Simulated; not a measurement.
The coordinates of a crystal:

Space group I-4m2 (No. 119). a = 4.115 Å, b = 4.115 Å, c = 5.543 Å, α = 90.00°, β = 90.00°, γ = 90.00°
```tsv
atom	site	symmetry	x	y	z
Si	2a	-4m2	0.0000	0.0000	0.0000
Ge	2d	-4m2	0.0000	0.5000	0.7500
```

### Before looking at a picture, describe the arrangement of atoms.

Formula: SiGe. The symmetry is that of I-4m2 (No. 119), on a body-centred tetragonal lattice. In the cell are 2 Si, 2 Ge, which makes 2 formula units. The Si atoms are each bonded to four Ge in a tetrahedral arrangement at 2.48 Å. About every Ge there are four Si in a tetrahedral arrangement at 2.48 Å. The bonds build a three-dimensional framework.

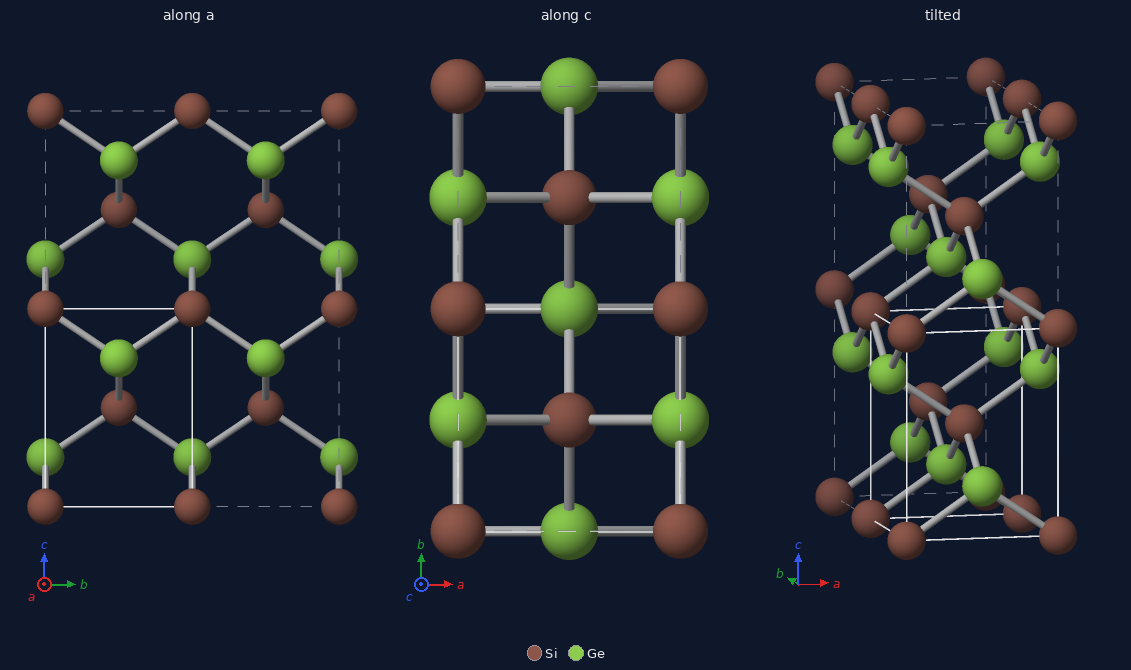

View along the a axis, along the c axis and slightly off an axis, drawn as a ball-and-stick model. One conventional unit cell is drawn solid; the view covers 1×2×2 cells.

Origin of the cell: a structure listed in the Materials Project. The cell was then strained or its atoms displaced on purpose. The program was used for an electronic-structure calculation on it.

At this level of theory the cell isn't at rest (stretched, at -6 GPa), so its distances can differ from those at equilibrium, the more so the softer the solid.

The PBEsol single point behind this (2 atoms in its input) took 5.5 s of wall time on one thread (processor not recorded). The program was a development build.
